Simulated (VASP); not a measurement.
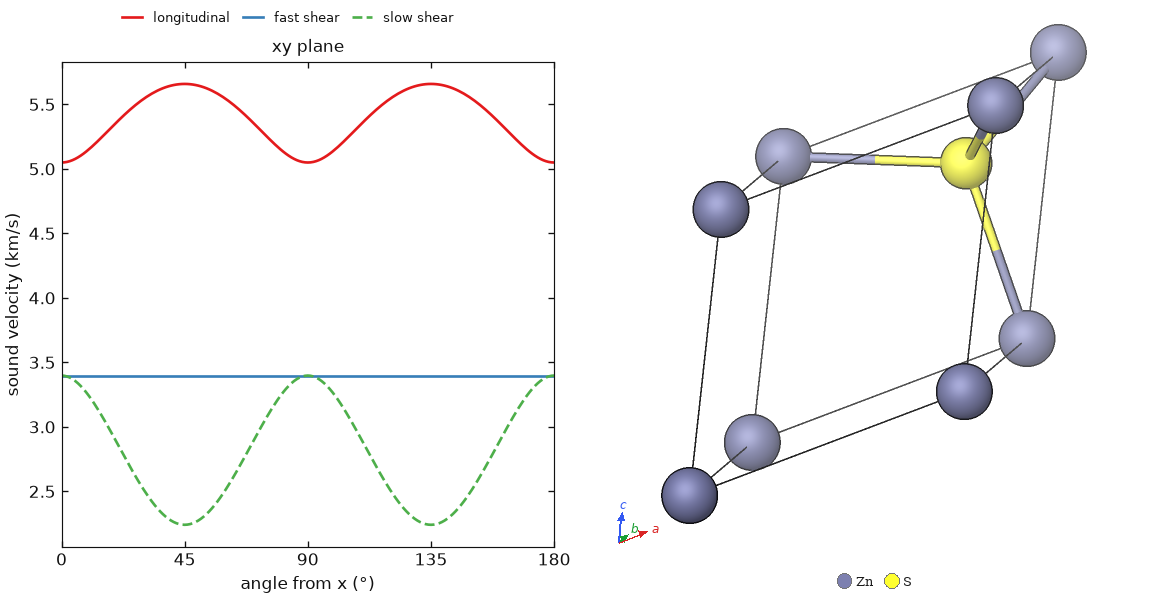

How it was computed, with VASP 6.6.1: plane-wave DFT, no spin polarisation; elastic constants in Voigt order on the axes of the given cell. Level: PBEsol.

- k mesh: 10×10×10
- occupations: Gaussian
- smearing width: 0.02 eV
- potentials: VASP PAW PBE potentials, recommended
- wave cutoff: 600 eV
- read at: relaxed cell

The given structure:
```xyz
2
Lattice="0.0000 2.6804 2.6804 2.6804 0.0000 2.6804 2.6804 2.6804 0.0000" Properties=species:S:1:pos:R:3 pbc="T T T"
Zn    0.0000    0.0000    0.0000
S     4.0207    4.0207    4.0207
```

Sound velocities against the direction of travel in the xy plane, from the elastic constants and the density for ZnS, space group F-43m (No. 216). The cell is drawn beside the plot.

The cell shown is the relaxed one, at which the result was read.

Along x the longitudinal wave runs at 5.05 km/s and the transverse ones at 3.40 and 3.40 km/s, the same along y and z; along x + y they run at 5.66, 3.40 and 2.24 km/s (density 4.2 g/cm³). Over all directions E runs from 58 to 121 GPa, a ratio of 2.1. E is 58 GPa along x, y and z alike, and 121 GPa along the body diagonal x + y + z. The Hill averages are K = 79 GPa and G = 35 GPa; K/G = 2.28.

Run time: the PBEsol elastic-constant run behind this (2 atoms in its input) took 42 min (wall time) on one MPI rank of AMD EPYC 7571. The command was `mpirun -np 1 vasp_std > vasp.out`. The host was shared with other jobs, which can slow a run.
